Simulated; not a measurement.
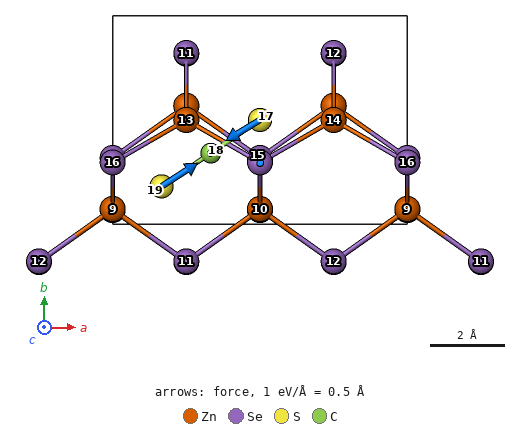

Starting geometry of a slab of composition Zn8CSe8S2 (cut from the F-43m phase) with the computed forces as blue arrows. A ball-and-stick model of the cell of the calculation, outlined in the plane, without the vacuum (origin shifted), seen along the c axis.

Case: 1 CS2 a cell, flat, over a bridge Zn-Zn site. The slab is the (1 1 0) face of ZnSe with CS2 on it. 8 atoms are held fixed.

Computed with DFT PBE+D3(BJ), scalar-relativistic, plane waves, PAW. (plane-wave cutoff 420 eV; k-point mesh 2 × 3 × 1; occupations gaussian; smearing width 0.05 eV; no spin polarisation; dipole correction; atoms relaxed in a fixed cell; force threshold 0.04 eV/Å; at most 100 steps)

**Is this structure relaxed? If not, where do the atoms go?**

It isn't relaxed: the largest force vector, on an S atom, is 2.38 eV/Å. The final displacements follow the starting forces only in part (cosine between the two patterns 0.30). Over 22 accepted moves (23 points after the start) the energy falls by 0.425 eV per cell of the calculation. Largest force component: 2 eV/Å at the start, 0.027 eV/Å at the end. 1 step only repeated the SCF at the same geometry. An S atom moves most: 3.08 Å at 61° to the normal (−c side). By element the largest moves are S 3.08 Å, C 1.81 Å, Zn 0.15 Å, Se 0.02 Å. The lattice vectors keep their values. Near-neighbour distances that change, for instance: S–Zn 4.290 → 2.821 Å, C–S 1.611 → 1.556 Å, Se–Zn 2.394 → 2.411 Å, Se–Zn 2.466 → 2.457 Å. Among the angles between lasting bonds that change: Zn–Se–Zn 94.9° → 98.6°, Zn–Se–Zn 91.2° → 95.0°.

Limits of the set-up: the periodic images lie only 5.7 Å apart, so the values are limited by the cell's size.

The PBE+D3(BJ) relaxation behind this (19 atoms in its input) took 9.9 min of wall time on 4 threads of Arm Neoverse V2, with a peak memory of 2.5 GiB. Launch command: `dft run input.yaml --threads 4 --pin off --max-ram 10240MiB --backend cpu --events-out ev --progress --plain --runs-dir out`. The host was shared, and the program was a development build.
